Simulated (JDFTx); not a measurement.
## Energy of MgSe along an even scaling of the cell

System: MgSe (Fm-3m, 2 atoms in the cell).
Method: Kohn-Sham DFT of a periodic cell, PBEsol, PseudoDojo-SR-PBEsol-0.4.1-standard, no spin polarisation (JDFTx 1.7.0 (patched build)).

The 7 runs differ only in the geometry, by an even scaling of the cell at fixed fractional positions. The structure derives from an entry of the Crystallography Open Database.

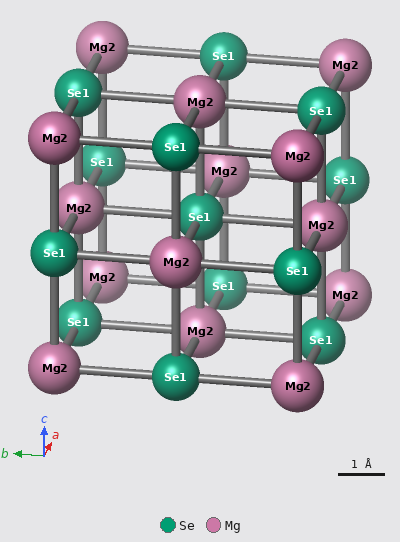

Figure 1. The structure of run 4 (ball-and-stick view of the cell 4 times as large as that of the calculation, set on its symmetry axes, seen at an oblique angle; atoms are numbered from 1 in the order of the input). An atom can appear more than once, as a periodic image.

## Input of run 4
```
lattice \
    0.0000000000     5.1504485527     5.1504485527 \
    5.1504485527     0.0000000000     5.1504485527 \
    5.1504485527     5.1504485527     0.0000000000
coords-type Lattice
ion Se     0.5000000000     0.5000000000     0.5000000000 1
ion Mg     0.0000000000     0.0000000000     0.0000000000 1

ion-species pseudo/Se.upf
ion-species pseudo/Mg.upf
elec-cutoff 43 344
elec-ex-corr gga-PBEsol
kpoint-folding 8 8 8
elec-smearing Fermi 0.0018374661
elec-n-bands 19
electronic-SCF nIterations 100 energyDiffThreshold 1e-09
electronic-minimize nIterations 30 energyDiffThreshold 1e-7
forces-output-coords Cartesian

dump-name run.$VAR
dump End Ecomponents EigStats BandEigs Kpoints Forces Stress ElecDensity Dtot KEdensity
```

Command:
```bash
jdftx -c 1 -i MgSe.in -o MgSe.out
```

Run 6 differs from it as follows:
```diff
-    0.0000000000     5.1504485527     5.1504485527 \
-    5.1504485527     0.0000000000     5.1504485527 \
-    5.1504485527     5.1504485527     0.0000000000
+    0.0000000000     5.2182253850     5.2182253850 \
+    5.2182253850     0.0000000000     5.2182253850 \
+    5.2182253850     5.2182253850     0.0000000000
```

## Results, with one run withheld

| run | volume per atom (Å³) | free energy per atom, from the lowest run given (meV) | pressure (GPa) | gap on the mesh (eV) |
| --- | --- | --- | --- | --- |
| 1 | 19.031 | 16.40 | 4.54 | 1.87 |
| 2 | 19.436 | 7.03 | 2.87 | 1.84 |
| 3 | 19.841 | 1.70 | 1.36 | 1.80 |
| 4 | 20.246 | 0.00 | −0.01 | 1.77 |
| 5 | 20.651 | 1.57 | −1.24 | 1.74 |
| 6 | 21.056 | ? | ? | ? |
| 7 | 21.461 | 13.31 | −3.36 | 1.68 |

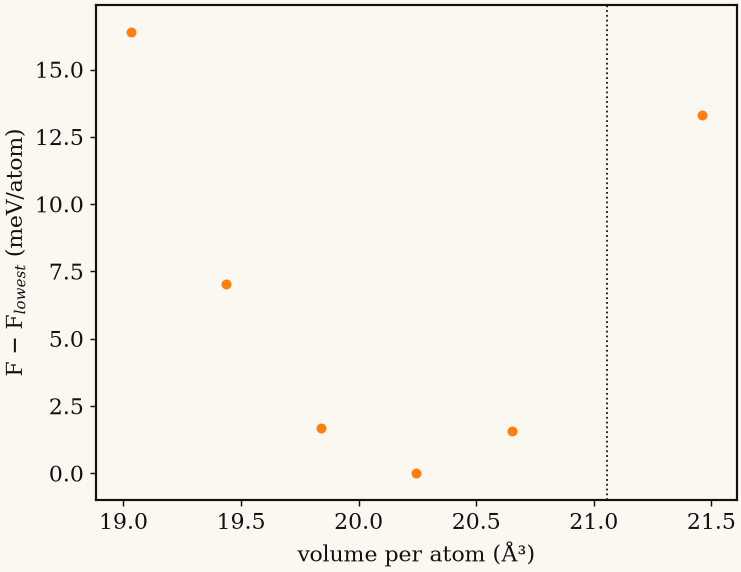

Figure 2. Free energy per atom of the runs given; the dotted line marks run 6.

Fit the runs given and predict run 6.

A cubic polynomial in V^(−2/3) (the Birch–Murnaghan form), fitted to the 6 runs given, misses them by under 0.01 meV per atom. With x = V^(−2/3) − 0.13534 Å⁻², it reads F = 0.26355 + 736.23 x + 5.0852e+05 x² + 2.7208e+05 x³ (meV per atom). At run 6 it gives 6.11 meV per atom, and the run itself gives 6.10. The slope of the fit gives a pressure −dF/dV of −2.34 GPa there, and the run prints −2.35 GPa. The fit has its minimum at 20.247 Å³ per atom, where V d²F/dV² gives 64.7 GPa: the bulk modulus at this level, since symmetry fixes the shape and the positions. The gap on the mesh goes, without turning, from 1.87 eV in run 1 to 1.68 eV in run 7; run 6 has 1.71 eV. These are gaps of this functional on this mesh, which can miss the band edges; they aren't the measured gap.

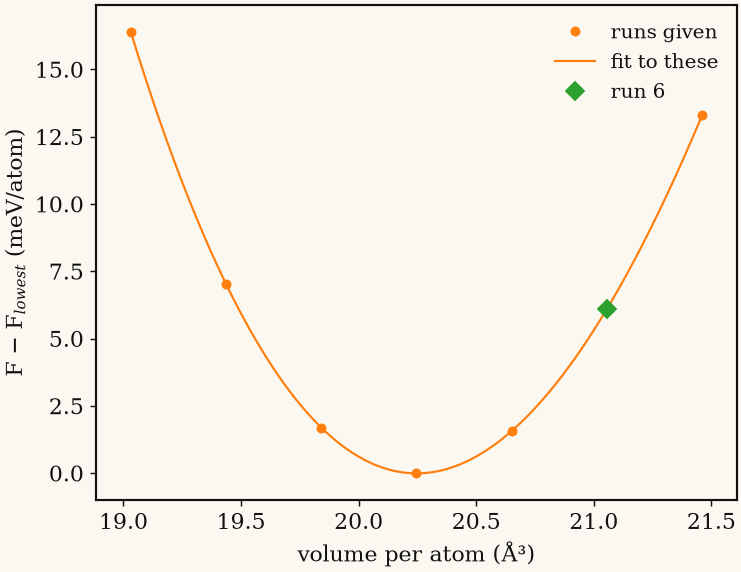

Figure 3. The fit and the withheld run.

## Some lines of the output (run 6)
```
[...]
unit cell volume = 284.183
     Etot =     -170.7970764254524738
        F =     -170.7970764255028939
	HOMO-LUMO gap: +0.062869
	Optical gap  : +0.082439 at state 0 ( [ +0.000000 +0.000000 +0.000000 ] spin 0 )
```

Time and hardware: 7 timed runs behind this (PBEsol equation of state; inputs of 2 atoms) took 63 to 73 s of wall time each (median 67 s), on one thread of Intel Xeon Platinum 8488C (Sapphire Rapids). The hosts were shared with other jobs.
